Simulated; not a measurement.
Geometry relaxation, with input and output: GdSF

System: GdSF (6 atoms in the cell).
Method: DFT PBEsol, scalar-relativistic, plane waves, PAW, spin-polarised.

The structure derives from an entry of the Crystallography Open Database. Figures and captions count atoms from 1; the log counts them from 0 in places.

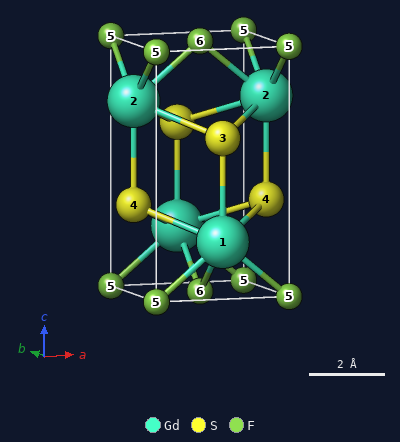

**Figure 1.** The starting structure (ball-and-stick view of the cell of the calculation, seen slightly off an axis; atoms are numbered from 1 in the order of the input).

Results in brief

```json
{"quantity": "outcome", "value": "converged"}
{"quantity": "space group (tolerance 0.01 Å)", "value": "P4/nmm (129)"}
{"quantity": "electrons treated", "value": "62"}
{"quantity": "free energy", "value": "−21839.3571 eV"}
{"quantity": "Fermi energy", "value": "11.941 eV"}
{"quantity": "gap on the k-point mesh", "value": "0.89 eV"}
{"quantity": "net moment of the cell", "value": "14.00 μB"}
{"quantity": "integrated absolute moment", "value": "14.04 μB"}
{"quantity": "pressure", "value": "0.00 GPa"}
{"quantity": "final volume", "value": "97.85 Å³"}
{"quantity": "largest force (length of the vector) at the end", "value": "0.001 eV/Å"}
{"quantity": "final cell", "value": "a = 3.791 Å, b = 3.791 Å, c = 6.810 Å, α = 90.00°, β = 90.00°, γ = 90.00°"}
{"quantity": "hardware", "value": "4 threads of Arm Neoverse V2, 24 GiB of memory available, shared host"}
{"quantity": "wall time", "value": "7.3 s (CPU time 27 s)"}
{"quantity": "peak memory", "value": "0.61 GiB"}
```

The program warns: the SCF threshold is looser than advised for the printed stress. Semilocal DFT without U tends to delocalise the f electrons of such compounds and to underestimate the gap.

Input file
```yaml
crystal:
  lattice:
    - [3.7906725069, 0.0, 0.0]
    - [0.0, 3.7906725069, 0.0]
    - [0.0, 0.0, 6.8096282794]
  atoms:
    - { symbol: Gd, position: [0.5, 0.0, 0.2290379972], spin: 7.53 }
    - { symbol: Gd, position: [0.0, 0.5, 0.7709620028], spin: 7.53 }
    - { symbol: S, position: [0.5, 0.0, 0.6439375121] }
    - { symbol: S, position: [0.0, 0.5, 0.3560624879] }
    - { symbol: F, position: [0.0, 0.0, 0.0] }
    - { symbol: F, position: [0.5, 0.5, 0.0] }
basis:
  ecutwfc: 420
  ecutrho_ratio: 4
kpoints:
  mp_grid: { grid: [8, 8, 4] }
hamiltonian:
  xc: pbesol
scf:
  occupations: { method: gaussian, width: 0.05 }
  lower_state_search: "off"
output:
  forces: true
  stress: true
  eigenvalues: true
  populations: true
magnetization:
  spin_polarized: true
relax:
  f_tol: 0.001
  max_steps: 40
checkpoint:
  read: start.run
  write: ck
  compress: false
  write_wavefunctions: false
  write_every: 100000
```

Run as:
```bash
dft run input.yaml --threads 4 --pin off --max-ram 8192MiB --backend cpu --events-out ev --progress --plain --runs-dir out
```

Log
```
Warning: checkpoint.read: spin seed differs: saved 1df40edf9602…, current 1fcff74123d0…; the loaded state replaces the seed-built initial guess (but the starting_ns of a DFT+U solve that opens without the state's occupation matrices), so the run may converge into the producing seed's basin, or, where the symmetry group that follows from this deck's starting moments and starting_ns does not hold the saved magnetisation, lose that magnetisation at its first build. Where atoms have moved since the state was saved, this difference can also decide whether moments are moved with them. A self-consistent run of this deck without the state starts from its starting moments and, under a DFT+U term, its starting_ns
Warning: output.stress: scf.convergence.dr2_threshold = 1e-9 eV (the default of a walk held to its f_tol) is looser than the 6e-10 eV advised for a printed stress (1e-10 eV for each atom of the cell: 6). What an SCF threshold leaves in a stress goes as its square root, and in the free energy as the threshold itself, and one threshold admits the most on a small cell: of the crystals measured, under no hybrid functional and no lock of the moments, on runs that ended without the residual-converged pass, on stresses that held no estimate of that error, the worst erred by over 100 MPa in a component at 1e-7 eV an atom and by under 5 at 1e-10. Every solve of this run answers to scf.convergence.dr2_threshold, and the tensor of one is reported: a single SCF on the reported geometry and on this run's grids (its basis.xc_grid and basis.ecutrho_ratio typed), with scf.convergence.dr2_threshold at 6e-10 eV or tighter, prints it and tightens no other solve. Else set scf.convergence.dr2_threshold to 6e-10 eV or tighter. The threshold is an SCF's pass mark: one that does not reach it within its budget of iterations ends unconverged, or closes short of it on a stop that the run arms, and scf.convergence.dr2_threshold's page says what that costs each kind of run
Gd: projections on atomic orbitals take those of the free atom [Kr 4d10] 4f7 5s2 5p6 5d1 6s2, of charge +0.00 (hamiltonian.pseudopotentials.projection_atoms); the dataset's partial waves leave at most 2.5e-4 of an orbital's norm unspanned inside its sphere
Engine: dft, aarch64-unknown-linux-gnu
Pseudopotentials: kind: paw
Pseudopotential: Gd, paw, valence charge 18, recommended cutoff 420 eV (normal), Gd.paw
Pseudopotential: S, paw, valence charge 6, recommended cutoff 420 eV (normal), S.paw
Pseudopotential: F, paw, valence charge 7, recommended cutoff 420 eV (normal), F.paw
Functional definition: PBEsol
  exchange = pbesol_x
  correlation = pbesol_c
Crystal: 6 atoms, lattice volume = 97.849 Å³
Basis set: ecut = 420 eV, 1895 PW (Γ), exchange–correlation on 54×54×96 points (8 copies of the dense FFT grid, shifted against one another)
Bands: 47, of which v1, the nominal top of the filled ones, is band 31 counted from 1 (30 counted from 0)
Symmetry: 16 space group operations
Space group: P4/nmm (ITA 129), of the structure as read, at distance tolerance 4.6e-5 Å
Magnetic group: BNS 129.411 (UNI 1071), of the structure as read, at distance tolerance 4.6e-5 Å
k-points: 45 of 256
Non-local potential: Gd, projectors of the file, l = 0: 3, l = 1: 2, l = 2: 2, l = 3: 3
Non-local potential: S, projectors of the file, l = 0: 2, l = 1: 2, l = 2: 2
Non-local potential: F, projectors of the file, l = 0: 2, l = 1: 2, l = 2: 1
PAW form: soft (Blöchl's): semilocal exchange-correlation on the pseudo side does not see the compensation charge
PAW frozen core: Gd, regenerated for the run's functional, and the local potential with it (the file was generated under x = pbe(κ = 0.804, μ = 0.2195149727645171), c = pbe(β = 0.06672455060314922))
PAW frozen core: S, regenerated for the run's functional, and the local potential with it (the file was generated under x = pbe(κ = 0.804, μ = 0.2195149727645171), c = pbe(β = 0.06672455060314922))
PAW frozen core: F, regenerated for the run's functional, and the local potential with it (the file was generated under x = pbe(κ = 0.804, μ = 0.2195149727645171), c = pbe(β = 0.06672455060314922))
PAW one-centre angular grid: Gd, 590 points (default); XC on 64 Gauss nodes
PAW one-centre angular grid: S, 110 points (default); XC on 64 Gauss nodes
PAW one-centre angular grid: F, 110 points (default); XC on 64 Gauss nodes
Initial density: read from a saved state, or passed on in memory by an earlier SCF of this step, an earlier step, the calling program or the single point that the run made first
Stability of the state it starts from, as read at its close in the collinear treatment: not read negative (Ritz values of 1 − χ₀K, real part plus size of imaginary part, from 1.0 to 1.8, by its mixing steps under the symmetry group of the SCF that read it); its run was given moments
Starting moments: Σ|m| = 15.06 μB on 2 of 6 sites; this step starts from the density that it was given
Initial wavefunctions: pseudopotential atomic-orbital guess
Functional: x = pbesol(κ = 0.804, μ = 0.12345679012345678), c = pbesol(β = 0.046)
iter 1 solved again at ethr=1.50e-8 eV; its pass at ethr=3.10e-3 eV (dr2=9.28e-6 eV) is discarded
SCF iter   1: F=—  HF=-21839.357138 eV  |F-HF|=—  |Δ(HF+E_count)|=         —  Δρ=1.47e-7 (↑1.46e-7 ↓1.47e-7)  dr2=8.23e-11  dr2_m=5.75e-12  M=14.000 μB ∫|m|=14.040 μB  β_m=0.30  ethr=1.50e-8  ⟨swp⟩=4.0  Hψ=30166  notcnv=0
eigensolver tolerance schedule: the retry pair's looser diagonalisation over-reported the residual by 112827.94 of it (diagonalisation noise at 1.20 of the residual, at the tolerance the schedule requests for it); recorded, not acted on — ethr = c·dr2/N_el stays at c = 1.0e-1
preconditioner: auto → Resta (q_TF=auto, 2.529 Å⁻¹)  ε∞=6.0  [insulator: Δε(μ)=0.888 eV  Ē_g=12.728 eV  σ=0.050 eV  W_gap=1.00  n_scr=36 (ndim 8)  ℏωp=28.6 eV  f_vac=0.000  D(μ)=0.00/eV (n_scr^D=0)  ε∞_Penn≈6.0]
spin=Collinear: Resta preconditioning applied to the charge; magnetization (m = ρ↑ − ρ↓) channel mixes plain (no charge-response kernel on spin).
SCF iter   2: F=-21839.357138 eV  HF=-21839.357138 eV  |F-HF|=1.46e-11  |Δ(HF+E_count)|=   4.12e-8  Δρ=6.92e-8 (↑6.77e-8 ↓6.92e-8)  dr2=1.44e-11  dr2_m=3.84e-13  M=14.000 μB ∫|m|=14.040 μB  ethr=1.00e-12  ⟨swp⟩=7.5  Hψ=16754  notcnv=0
SCF 1 converged in 2 iterations: F = -21839.357138 eV  dr2 = 1.44e-11
  greatest PAW one-centre occupation: 0.998 electrons in one spin orbital (limit 2), on the Gd atom at site 1 (counted from 0), in its partial waves of l = 0
relax step   1: F+E_penalty+E_count = -21839.35713771 eV  Δ(F+E_penalty+E_count) = +0.000e0 eV  max|allowed force component| = 8.695e-4 eV/Å  Δτ_max = 0.0000 Å  (2 SCF iters, dr2 threshold 1.00e-7 eV, accepted)
Initial density: handed on by an earlier stage of this run
Initial wavefunctions: those handed on with the density
iter 1 solved again at ethr=1.00e-12 eV; its pass at ethr=3.10e-3 eV (dr2=1.43e-11 eV) is discarded
SCF iter   1: F=—  HF=-21839.357138 eV  |F-HF|=—  |Δ(HF+E_count)|=         —  Δρ=6.84e-8 (↑6.69e-8 ↓6.84e-8)  dr2=1.42e-11  dr2_m=3.81e-13  M=14.000 μB ∫|m|=14.040 μB  β_m=0.30  ethr=1.00e-12  ⟨swp⟩=1.1  Hψ=10681  notcnv=0
spin=Collinear: Resta preconditioning applied to the charge; magnetization (m = ρ↑ − ρ↓) channel mixes plain (no charge-response kernel on spin).
SCF iter   2: F=-21839.357138 eV  HF=-21839.357138 eV  |F-HF|=7.28e-12  |Δ(HF+E_count)|=  3.64e-12  Δρ=3.86e-8 (↑3.68e-8 ↓3.86e-8)  dr2=4.96e-12  dr2_m=1.62e-13  M=14.000 μB ∫|m|=14.040 μB  ethr=1.00e-12  ⟨swp⟩=2.5  Hψ=7486  notcnv=0
SCF 2 converged in 2 iterations: F = -21839.357138 eV  dr2 = 4.96e-12
relax step   2: F+E_penalty+E_count = -21839.35713771 eV  Δ(F+E_penalty+E_count) = +1.346e-10 eV  max|allowed force component| = 8.703e-4 eV/Å  Δτ_max = 0.0000 Å  (2 SCF iters, accepted)
SCF converged after 2 iterations
Magnetization: 14.0000 μB (38.0000 up, 24.0000 down)
Absolute magnetization: 14.0396 μB (∫|ρ↑−ρ↓|, with the PAW one-centre terms)
Spin contamination: 0.0174 ħ² per cell (⟨S²⟩ above its minimum at these occupations)
Per-site moments (μB) at R_I (Å): [(6.841861799193747, 1.0125047678481844), (6.841861799193747, 1.0125047678481844), (-0.0016686472636021385, 1.1618160423992772), (-0.0016686472636027148, 1.1618160423992772), (0.005149213840935026, 1.0125047678481844), (0.0051492138409348675, 1.0125047678481844)]
Free energy (F): -21839.357138 eV
Harris-Foulkes:  -21839.357138 eV  (|F-HF|=7.28e-12)
Internal energy: -21839.357138 eV  (E = F + TS)
E sigma→0 (E₀):  -21839.357138 eV
Fermi energy:    11.941065 eV
--- Per-component energies (eV) ---
  E_band       = 10.714757
  E_kinetic    = 1435.714357
  E_local      = -5514.631709  (includes V_loc(G=0)·N_el)
  E_nonlocal   = 790.113801
  E_hartree    = 2270.757558
  E_xc         = -816.843388
  E_vxc        = -887.784537  (∫ρ·V_xc dr)
  E_paw        = -14250.509011  (= ΣΔE_a)
  E_vpaw       = -354.216228  (= ΣTr[D̂ρ^β])
  E_aug_tail   = 0.004063  (compensation charges beyond the density's cutoff)
  E_ewald      = -5755.493935
  E_core_change = 1.531126  (= ΣΔE_core)
  E_smearing   = -0.000000  (= −TS)
  E_closure    = 0.000000  (closes the sum)
  Σ components = -21839.357138   (vs F -21839.357138, Δ=0.00e0)
--- Forces (eV/Å), atoms counted from 1 ---
  atom   1  Gd     0.00000000     0.00000000     0.00087033
  atom   2  Gd     0.00000000     0.00000000    -0.00087033
  atom   3  S      0.00000000     0.00000000    -0.00046076
  atom   4  S      0.00000000     0.00000000     0.00046076
  atom   5  F      0.00000000     0.00000000    -0.00000000
  atom   6  F      0.00000000     0.00000000     0.00000000
  max |Σ_I F_I| component: 6.51e-19 eV/Å
--- Stress (GPa, compression-positive) ---
       -0.001899       0.000000       0.000000
        0.000000      -0.001899       0.000000
        0.000000       0.000000      -0.005169
  P = ⅓ Tr σ = -0.0030 GPa (-0.030 kbar)
--- Band table (eV; the first three rows and the last of 90) ---
  k-point 0 ↑: bands = ["-32.7384", "-32.7235", "-13.1438", "-12.0508", "-10.1084", "-10.1084", "-10.1068", "-10.0454", "-10.0454", "-9.6198", "-0.6795", "0.1709", "5.0170", "5.0170", "5.3339", "5.4183", "6.6590", "6.6590", "7.6761", "7.6761", "7.7247", "7.7792", "7.7827", "7.7893", "7.7893", "7.8052", "7.8514", "7.8514", "7.8966", "7.9439", "7.9439", "7.9524", "8.3683", "9.7790", "9.7790", "11.0923", "11.4961", "11.4961", "12.3841", "14.3029", "15.0244", "15.1434", "15.6055", "15.7482", "16.8665", "16.8665", "16.8779"]
  k-point 1 ↑: bands = ["-32.7374", "-32.7244", "-13.1413", "-12.0508", "-10.1568", "-10.1034", "-10.1034", "-10.0505", "-10.0505", "-9.5673", "-0.7460", "0.2556", "5.0201", "5.0201", "5.2682", "5.4153", "6.6461", "6.6461", "7.6860", "7.6860", "7.7342", "7.7657", "7.7657", "7.7822", "7.7900", "7.8021", "7.8630", "7.8665", "7.8665", "7.8834", "7.9486", "7.9486", "8.5903", "9.8108", "9.8108", "10.6850", "11.4697", "11.4697", "12.6030", "13.9871", "15.1010", "15.3294", "15.5116", "16.4253", "16.9209", "16.9209", "17.3521"]
  k-point 2 ↑: bands = ["-32.7363", "-32.7256", "-13.1389", "-12.0508", "-10.1993", "-10.0972", "-10.0972", "-10.0568", "-10.0568", "-9.5224", "-0.8037", "0.3322", "5.0232", "5.0232", "5.2005", "5.4120", "6.6332", "6.6332", "7.7024", "7.7024", "7.7396", "7.7396", "7.7448", "7.7866", "7.7975", "7.7999", "7.8102", "7.8678", "7.8779", "7.8779", "7.9528", "7.9528", "8.8400", "9.8440", "9.8440", "10.2540", "11.4416", "11.4416", "13.0042", "13.4953", "15.2783", "15.3173", "15.5312", "17.0098", "17.0098", "17.0311", "17.4969"]
  k-point 44 ↓: bands = ["-29.6649", "-29.6649", "-12.6255", "-12.6255", "-8.1833", "-8.1833", "-7.9980", "-7.9980", "-7.7064", "-7.7064", "0.1826", "0.1826", "4.7446", "4.7446", "5.9416", "5.9416", "7.0414", "7.0414", "7.9581", "7.9581", "9.9132", "9.9132", "10.3610", "10.3610", "12.8773", "12.8773", "12.9198", "12.9198", "12.9404", "12.9404", "12.9799", "12.9799", "13.0460", "13.0460", "13.0497", "13.0497", "13.0731", "13.0731", "17.0405", "17.0405", "17.9696", "17.9696", "18.1450", "18.1450", "18.6169", "18.6169", "18.9551"]
--- Relaxed structure (2 steps of the walk, 2 accepted, 0 SCFs on fresh bases) ---
  F+E_penalty+E_count = -21839.35713771 eV   max|allowed force component| = 8.703e-4 eV/Å
  atoms:
    - { symbol: Gd, position: [0.5, 0.0, 0.2290379972] }
    - { symbol: Gd, position: [0.0, 0.5, 0.7709620028] }
    - { symbol: S, position: [0.5, 0.0, 0.6439375121] }
    - { symbol: S, position: [0.0, 0.5, 0.3560624879] }
    - { symbol: F, position: [0.0, 0.0, 0.0] }
    - { symbol: F, position: [0.5, 0.5, 0.0] }
--- Löwdin populations: 6 sites ---
  site symbol       q [e]    m [muB]
     0     Gd     17.2417     6.9871
     1     Gd     17.2417     6.9871
     2      S      6.2956     0.0019
     3      S      6.2956     0.0019
     4      F      7.3974     0.0085
     5      F      7.3974     0.0085
  spilling = 0.002105 (of n_electrons = 62.000000)
```

File populations.tsv
```
# site	symbol	l	j	q_up	q_dn
# orbitals = lowdin
# n_electrons = 62.000000
# spilling = 0.002105
# projection_atom_Gd: [Kr 4d10] 4f7 5s2 5p6 5d1 6s2
0	Gd	0_5S	-	0.987183	0.989075
0	Gd	0_6S	-	0.208093	0.195279
0	Gd	1_5P	-	2.992851	2.989076
0	Gd	2_5D	-	0.930276	0.821909
0	Gd	3_4F	-	6.995989	0.131949
1	Gd	0_5S	-	0.987183	0.989075
1	Gd	0_6S	-	0.208093	0.195279
1	Gd	1_5P	-	2.992851	2.989076
1	Gd	2_5D	-	0.930276	0.821909
1	Gd	3_4F	-	6.995989	0.131949
2	S	0_3S	-	0.817120	0.819072
2	S	1_3P	-	2.331640	2.327770
3	S	0_3S	-	0.817120	0.819072
3	S	1_3P	-	2.331640	2.327770
4	F	0_2S	-	0.924271	0.922886
4	F	1_2P	-	2.778725	2.771567
5	F	0_2S	-	0.924271	0.922886
5	F	1_2P	-	2.778725	2.771567
```

Trajectory as extended XYZ (Å, eV, eV/Å), 2 frames, from step=1 to step=2
```
6
Lattice="3.7907 0.0000 0.0000 0.0000 3.7907 0.0000 0.0000 0.0000 6.8096" Properties=species:S:1:pos:R:3:forces:R:3 step=1 energy=-21839.35714
Gd    1.8953    0.0000    1.5597    0.0000   0.0000   0.0009
Gd    0.0000    1.8953    5.2500    0.0000   0.0000  -0.0009
S     1.8953    0.0000    4.3850    0.0000   0.0000  -0.0005
S     0.0000    1.8953    2.4247    0.0000   0.0000   0.0005
F     0.0000    0.0000    0.0000    0.0000   0.0000   0.0000
F     1.8953    1.8953    0.0000    0.0000   0.0000   0.0000
6
Lattice="3.7907 0.0000 0.0000 0.0000 3.7907 0.0000 0.0000 0.0000 6.8096" Properties=species:S:1:pos:R:3:forces:R:3 step=2 energy=-21839.35714
Gd    1.8953    0.0000    1.5597    0.0000   0.0000   0.0009
Gd    0.0000    1.8953    5.2500    0.0000   0.0000  -0.0009
S     1.8953    0.0000    4.3850    0.0000   0.0000  -0.0005
S     0.0000    1.8953    2.4247    0.0000   0.0000   0.0005
F     0.0000    0.0000    0.0000    0.0000   0.0000   0.0000
F     1.8953    1.8953    0.0000    0.0000   0.0000   0.0000
```

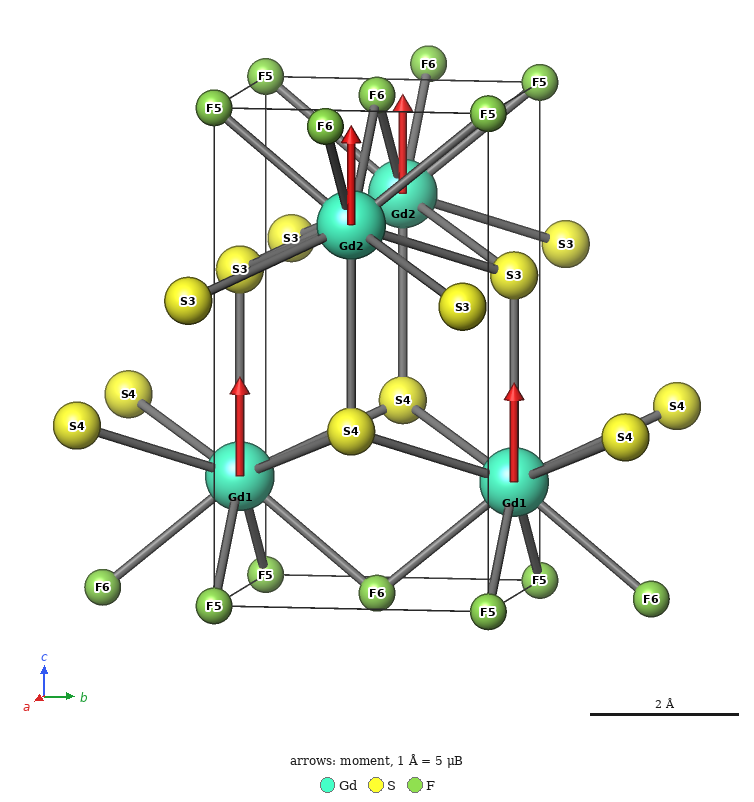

**Figure 2.** Magnetic moments of the sites as red arrows (ball-and-stick view of the cell of the calculation, seen slightly off an axis; bonded neighbours outside the cell are drawn too; atoms are numbered from 1 in the order of the input); small moments hardly show. The run is collinear, so the axis drawn is arbitrary. Site moments: Gd1, Gd2 (6.84 μB). They are counted near the atoms and needn't add up to the moment of the cell.

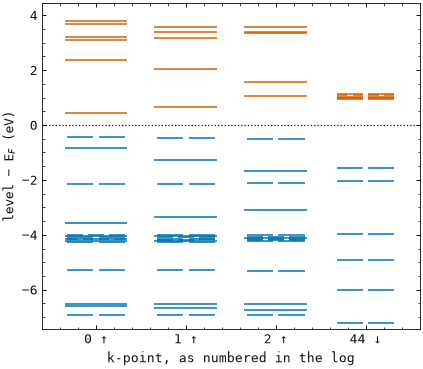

**Figure 3.** Kohn–Sham levels near the Fermi level (dotted) at the few k-points that the log prints; levels within 0.02 eV of each other stand side by side. Among these points the highest filled and lowest empty levels are 0.89 eV apart, which is the gap on the mesh.
